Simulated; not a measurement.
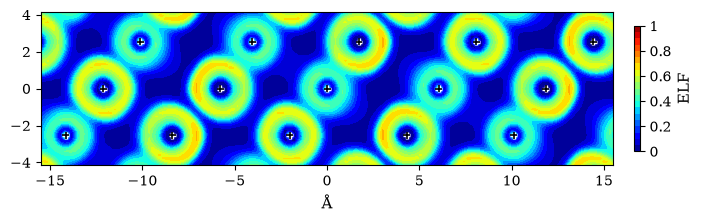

The electron localisation function on a plane through atoms (crosses mark nuclei in the plane).

All numbers below come from DFT PBE+D3(BJ), scalar-relativistic, plane waves, PAW.

Candidates:
A. MoSeS (slab), a = 3.22 Å, b = 3.22 Å, c = 32.00 Å, α = 90.00°, β = 90.00°, γ = 120.00°. Computed without spin polarisation.
B. Bi2Te3, a = 4.39 Å, b = 4.39 Å, c = 30.32 Å, α = 90.00°, β = 90.00°, γ = 120.00°. Space group R-3m.
C. C (slab), a = 2.47 Å, b = 2.47 Å, c = 46.22 Å, α = 90.00°, β = 90.00°, γ = 120.00°. 

Question: Which candidate gave the map?

Answer: Candidate B: Bi2Te3 on the (110) plane of the conventional cell, which holds Bi and Te. Bi–Te (3.07 Å): the ELF peaks at about 0.65 in the valence shell of Te, 1.3 Å from its nucleus, and drops to about 0.35 between the two atoms. Bi–Te (3.24 Å): the ELF peaks at about 0.65 in the valence shell of Te, 1.3 Å from its nucleus, and drops to about 0.30 between the two atoms.

Run times: 3 timed runs behind this (PBE+D3(BJ) cell relaxation; inputs of 3 to 8 atoms) took 26 s to 3.5 min of wall time each, on 2 threads of Arm Neoverse N1 or Arm Neoverse V2. The hosts were shared, so the times are rough. The program was a development build.
